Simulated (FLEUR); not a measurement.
# Energy of HgSe along an even scaling of the cell

System: HgSe (2 atoms in the cell).
Method: Kohn-Sham DFT of a periodic cell, PBE, all-electron, no spin polarisation (FLEUR MaX-R8.1 (later development tree)).

The 7 runs differ only in the geometry, by an even scaling of the cell at fixed fractional positions. The structure derives from an entry of the Crystallography Open Database.

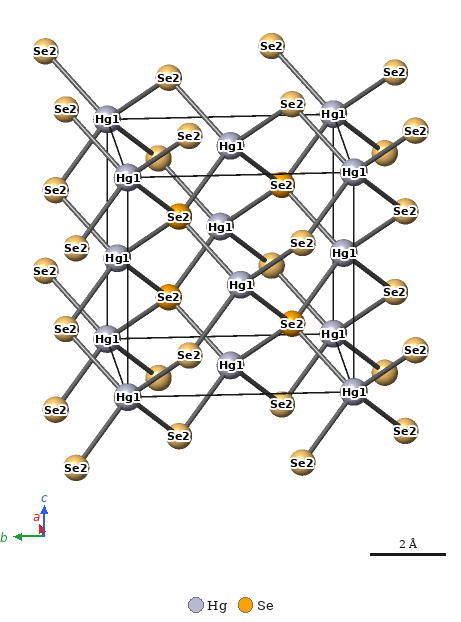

Figure 1. The structure of run 4 (ball-and-stick view of the cell 4 times as large as that of the calculation, set on its symmetry axes, seen at an oblique angle; neighbours outside the cell are drawn fainter; atoms are numbered from 1 in the order of the input).

## Input of run 4
```
<?xml version="1.0" encoding="UTF-8" standalone="no"?>
<fleurInput fleurInputVersion="0.39">
   <comment>
      HgSe                                                                                                
   </comment>
   <calculationSetup>
      <cutoffs Kmax="3.8" Gmax="11.8" GmaxXC="11.8" numbands="0"/>
      <scfLoop itmax="60" minDistance="0.00001" maxIterBroyd="15" imix="Anderson" alpha="0.05" precondParam="0.0" spinf="2.0" sdNocoIR="T"/>
      <coreElectrons ctail="T" frcor="F" kcrel="0" coretail_lmax="0"/>
      <xcFunctional name="pbe" relativisticCorrections="F"/>
      <magnetism jspins="1"/>
      <soc l_soc="F" theta="0.0" phi="0.0" spav="F"/>
      <expertModes spex="0" secvar="F"/>
      <geometryOptimization l_f="T" forcealpha="1.0" forcemix="BFGS" epsdisp="0.0005" epsforce="0.0002"/>
      <ldaU l_linMix="F" mixParam="0.05" spinf="1.0"/>
   </calculationSetup>
   <cell>
      <bzIntegration valenceElectrons="36.0" mode="hist" fermiSmearingEnergy="0.00183747">
         <kPointListSelection listName="default-1"/>
         <!-- k-points included here -->
         <xi:include xmlns:xi="http://www.w3.org/2001/XInclude" href="kpts.xml"> </xi:include>
      </bzIntegration>
      <!-- symmetry operations included here -->
      <xi:include xmlns:xi="http://www.w3.org/2001/XInclude" href="sym.xml"> </xi:include>
      <bulkLattice scale="1.0">
         <bravaisMatrix>
            <row-1>    0.0000000000000000     5.7428776926594001     5.7428776926594001</row-1>
            <row-2>    5.7428776926594001     0.0000000000000000     5.7428776926594001</row-2>
            <row-3>    5.7428776926594001     5.7428776926594001     0.0000000000000000</row-3>
         </bravaisMatrix>
      </bulkLattice>
   </cell>
   <atomSpecies>
      <species name="Mercury (Hg)" element="Hg" atomicNumber="80">
         <mtSphere radius="2.23" gridPoints="761" logIncrement="0.017"/>
         <atomicCutoffs lmax="9" lnonsphr="7"/>
         <electronConfig flipSpins="F">
            <coreConfig>(1s1/2) (2s1/2) (2p1/2) (2p3/2) (3s1/2) (3p1/2) (3p3/2) (4s1/2) (3d3/2) (3d5/2) (4p1/2) (4p3/2) (4d3/2) (4d5/2) (4f5/2) (4f7/2)</coreConfig>
            <valenceConfig>(5s1/2) (5p1/2) (5p3/2) (6s1/2) (5d3/2) (5d5/2)</valenceConfig>
         </electronConfig>
         <energyParameters s="6" p="6" d="5" f="5"/>
         <lo type="SCLO" l="0" n="5" eDeriv="0"/>
         <lo type="SCLO" l="1" n="5" eDeriv="0"/>
         <lo type="SCLO" l="1" n="5" eDeriv="1"/>
         <lo type="SCLO" l="2" n="5" eDeriv="2"/>
         <lo type="SCLO" l="3" n="5" eDeriv="2"/>
      </species>
      <species name="Selenium (Se)" element="Se" atomicNumber="34">
         <mtSphere radius="2.23" gridPoints="761" logIncrement="0.016"/>
         <atomicCutoffs lmax="9" lnonsphr="7"/>
         <electronConfig flipSpins="F">
            <coreConfig>(1s1/2) (2s1/2) (2p1/2) (2p3/2) (3s1/2) (3p1/2) (3p3/2)</coreConfig>
            <valenceConfig>(3d3/2) (3d5/2) (4s1/2) (4p1/2) (4p3/2)</valenceConfig>
            <stateOccupation state="(4p1/2)" spinUp="0.666667" spinDown="0.666667"/>
            <stateOccupation state="(4p3/2)" spinUp="1.333333" spinDown="1.333333"/>
         </electronConfig>
         <energyParameters s="4" p="4" d="4" f="4"/>
         <lo type="SCLO" l="2" n="3" eDeriv="0"/>
         <lo type="SCLO" l="0" n="4" eDeriv="2"/>
         <lo type="SCLO" l="1" n="4" eDeriv="2"/>
         <lo type="SCLO" l="3" n="4" eDeriv="2"/>
      </species>
   </atomSpecies>
   <atomGroups>
      <atomGroup species="Mercury (Hg)">
         <relPos label="                   1">.0000000000 .0000000000 .0000000000</relPos>
         <force calculate="T" relaxXYZ="TTT"/>
      </atomGroup>
      <atomGroup species="Selenium (Se)">
         <relPos label="                   2">-1.000/4.000 -1.000/4.000 -1.000/4.000</relPos>
         <force calculate="T" relaxXYZ="TTT"/>
      </atomGroup>
   </atomGroups>
   <output dos="F" band="F" slice="F">
      <checks vchk="F" cdinf="F"/>
      <bandDOS minEnergy="-.5*Htr" maxEnergy="0.5*Htr" sigma="0.015" storeEVData="T"/>
      <vacuumDOS vacdos="F" integ="F" star="F" nstars="0" locx1="0.0" locy1="0.0" locx2="0.0" locy2="0.0" nstm="0" tworkf="0.0"/>
      <unfoldingBand unfoldBand="F" supercellX="1" supercellY="1" supercellZ="1"/>
      <plotting iplot="0" polar="F">
         <plot TwoD="T" vec1="  1.0  0.0  0.0" vec2="  0.0  1.0  0.0" vec3="  0.0  0.0  1.0" zero="  0.0  0.0  0.0" file="plot"/>
      </plotting>
      <chargeDensitySlicing numkpt="0" minEigenval="0.0" maxEigenval="0.0" nnne="0" pallst="F"/>
      <specialOutput eonly="F"/>
      <moessbauerParams electricFieldGradient="T" isomerShift="T" coreHyperfine="T" valenceHyperfine="T"/>
      <magneticCircularDichroism mcd="F" energyLo="-10.0" energyUp="0.0"/>
   </output>
  <!-- We include the file relax.xml here to enable relaxations (see documentation) -->
  <xi:include xmlns:xi="http://www.w3.org/2001/XInclude" href="relax.xml"> <xi:fallback/> </xi:include>
</fleurInput>
```

Command:
```bash
inpgen -f crystal.txt -profile fastHighL; fleur_MPI
```

Lattice vectors (Å) and fractional positions of run 4:
```
   0.000000    3.039000    3.039000
   3.039000    0.000000    3.039000
   3.039000    3.039000    0.000000
Hg  0.000000  0.000000  0.000000
Se  0.750000  0.750000  0.750000
```

Run 3 has the same physical settings and fractional positions; its lattice vectors (Å) are:
```
   0.000000    3.018603    3.018603
   3.018603    0.000000    3.018603
   3.018603    3.018603    0.000000
```

## Results, with one run withheld

| run | volume per atom (Å³) | free energy per atom, from the lowest run given (meV) |
| --- | --- | --- |
| 1 | 26.383 | 100.99 |
| 2 | 26.944 | 71.81 |
| 3 | 27.505 | ? |
| 4 | 28.067 | 30.06 |
| 5 | 28.628 | 15.27 |
| 6 | 29.189 | 6.78 |
| 7 | 29.751 | 0.00 |

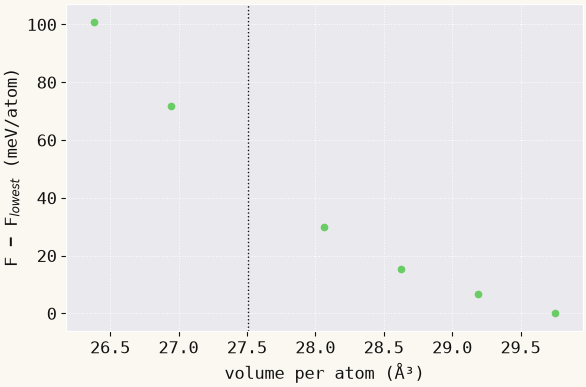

Figure 2. Free energy per atom of the runs given; the dotted line marks run 3.

Estimate the energy of run 3 from the others.

A cubic polynomial in V^(−2/3) (the Birch–Murnaghan form), fitted to the 6 runs given, misses them by at most 0.67 meV per atom. With x = V^(−2/3) − 0.10815 Å⁻², it reads F = 28.394 + 10886 x + 9.6908e+05 x² + 2.9693e+06 x³ (meV per atom). At run 3 it gives 48.26 meV per atom, and the run itself gives 48.46. The fit has no minimum inside this range.

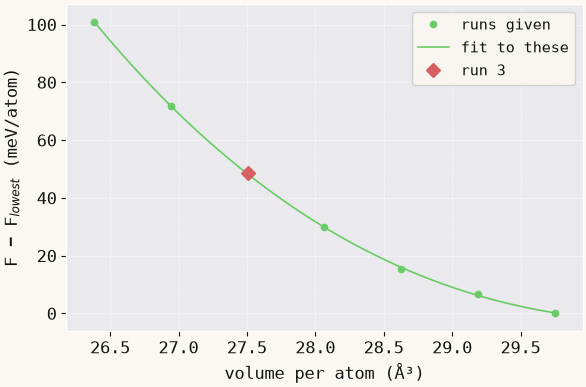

Figure 3. The fit and the withheld run.

## Output (run 3)
```
Welcome to FLEUR        (www.flapw.de)
      MaX-Release 8.1          (www.max-centre.eu)

 ========== k-point set info ==========
 Selected k-point list: default-1
 k-point list type: mesh
 8 x 8 x 8
 Number of k points: 29

 ------------Calculation Setup---------------------------
 Number of MPI-tasks      :            1
 Number of PE/node        :            1
 Number of OMP-threads    :            1
 Most efficient MPI parallelization for:
           1          29
 Additional eigenvalue parallelization possible
 Number of basis functions:          430
 Approximate size of matrices (H+S) per k-point:         0.006 GB
 --------------------------------------------------------

 Iteration:     1   Distance:       8.93116035 me/bohr^3

 Iteration:     2   Distance:       8.21027088 me/bohr^3

 Iteration:     3   Distance:       4.55474799 me/bohr^3

 Iteration:     4   Distance:       1.24340918 me/bohr^3

 Iteration:     5   Distance:       0.97325721 me/bohr^3

 Iteration:     6   Distance:       0.17308926 me/bohr^3

 Iteration:     7   Distance:       0.07178194 me/bohr^3

 Iteration:     8   Distance:       0.05178072 me/bohr^3

 Iteration:     9   Distance:       0.00768699 me/bohr^3

 Iteration:    10   Distance:       0.00637979 me/bohr^3

 Iteration:    11   Distance:       0.00180012 me/bohr^3

 Iteration:    12   Distance:       0.00021060 me/bohr^3

 Iteration:    13   Distance:       0.00020320 me/bohr^3

 Iteration:    14   Distance:       0.00002291 me/bohr^3

 Iteration:    15   Distance:       0.00000227 me/bohr^3

 ********************************************************************
 Run finished successfully
 Stop message:
   all done
 ********************************************************************
```

Notes: Spin–orbit coupling is left out, which matters for Hg.

Wall-clock times with 2 atoms in the input: PBE equation of state (6 runs), 46 to 55 s each; PBE single point, 74 s. They ran on one thread of Arm Neoverse V1. This isn't a like-for-like benchmark. The hosts were shared with other jobs, which can slow a run.
